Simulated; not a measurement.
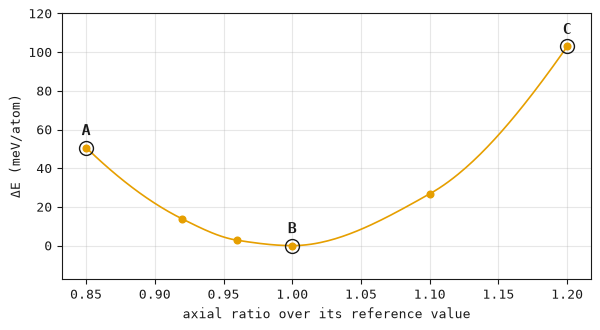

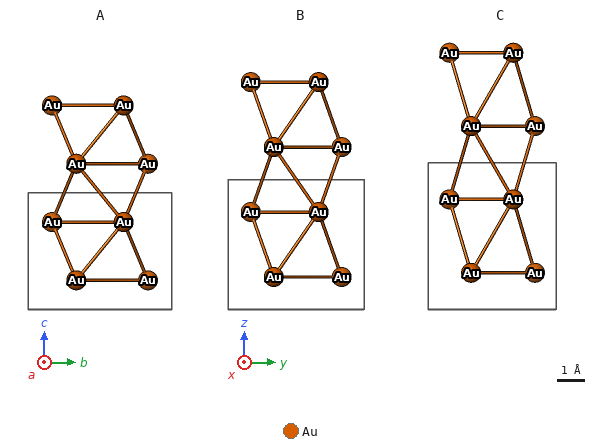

Energy scan for a crystal of Au (Cmcm), in which the ratio of the cell's length along z to its lengths across, counted as 1 for the reference, is changed at fixed volume (a c/a path), with the atoms kept at their fractional coordinates. x, y and z are the Cartesian axes of the input. The lettered frames are marked on the plot. The picture is a ball-and-stick view of the conventional cell (2 times the calculation's cell), repeated 3 × 1 × 2 with one cell outlined, seen along the a axis. Lengths and directions refer to the drawn axes.

Computed with an electronic-structure code, DFT LDA, scalar-relativistic, plane waves, PAW. Settings: plane-wave cutoff 420 eV; k-point mesh 22 × 22 × 12; occupations gaussian; smearing width 0.15 eV; no spin polarisation. Energies (free energies at the smearing named) are counted from the cell as listed in its source, which wasn't relaxed.

**Describe the profile.**

Of the computed points the lowest is at the relative ratio 1.00, 0.0 meV/atom. The unrelaxed reference is under a pressure of −9.7 GPa. The distortion keeps the space group Cmcm. At the relative ratio 1.20 the cell of the drawing goes a 2.823 → 2.656 Å, b 5.112 → 4.810 Å, c 4.893 → 5.526 Å.

Run times: 6 of the runs behind this (LDA single point; inputs of 2 atoms) needed 30 to 33 s of wall time each (median 31 s), on one thread (processor not recorded). The program was a development build.
